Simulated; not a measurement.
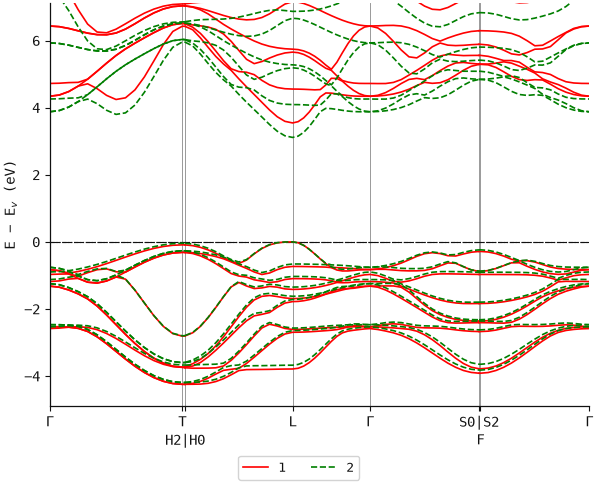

Band structures of ZrPbO₃, space group R3m (No. 160), 5 atoms in the cell, by two methods on the same cell. Each is counted from its own valence-band top.

> Which curve is which? The methods: PBE, r2SCAN.

1 is r2SCAN; 2 is PBE. r2SCAN gives a gap of 3.54 eV along the path and PBE gives a gap of 3.11 eV along the path.

Settings. r2SCAN: DFT r2SCAN, scalar-relativistic, plane waves, PAW, no spin polarisation, 6×6×6 k mesh, 500 eV cutoff, Gaussian smearing of 0.02 eV. PBE: DFT PBE, scalar-relativistic, plane waves, PAW, no spin polarisation, 6×6×6 k mesh, 420 eV cutoff, Gaussian smearing of 0.02 eV.

Spin-orbit coupling is left out, which matters for Pb.

Wall times with 5 atoms in the input: PBE single point, 71 s; r2SCAN single point, 99 s. They ran on one thread of Arm Neoverse V2. Each time covers all that its run computed. The hosts were shared with other jobs. The program was a development build.
